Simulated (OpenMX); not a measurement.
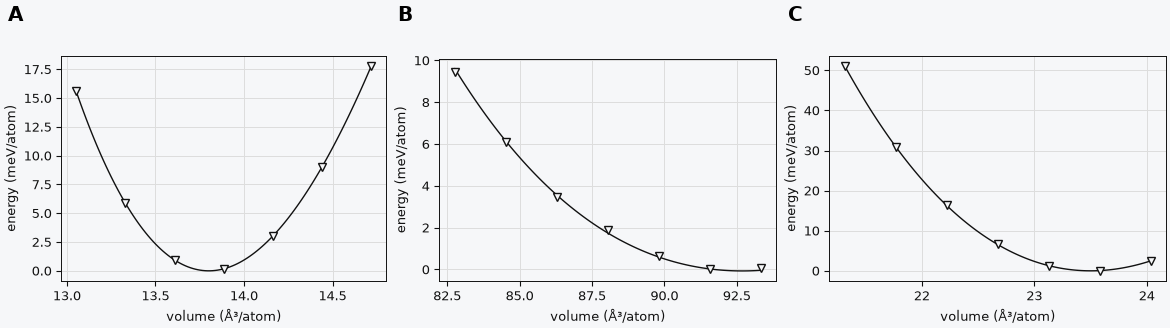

Each panel shows the energy against volume for one of these solids: AlAs, F-43m (No. 216); CaO, Fm-3m (No. 225); Rb, Im-3m (No. 229).

How it was computed, with OpenMX 3.8.5: DFT in numerical atomic orbitals with pseudopotentials, no spin polarisation; energies at scaled volumes of the given cell, shape and fractions fixed, counted from the fit's minimum, third-order Birch-Murnaghan fit. Level: PBE.

**Which panel belongs to which solid?**

A is CaO (energy from 0.13 meV/atom to 17.77 meV/atom, V0 13.8 Å³/atom, B0 108 GPa); B is Rb (energy from 0.04 meV/atom to 9.46 meV/atom, V0 92.69 Å³/atom, B0 2.2 GPa); C is AlAs (energy from 0.06 meV/atom to 51.10 meV/atom, V0 23.5 Å³/atom, B0 68 GPa).

Timing: 21 of the runs behind this (PBE single point) took 43 s to 5.7 min of wall time each (median 2.2 min), on one thread of various AMD EPYC and Intel Xeon processors. The hosts were shared, so the times are rough.
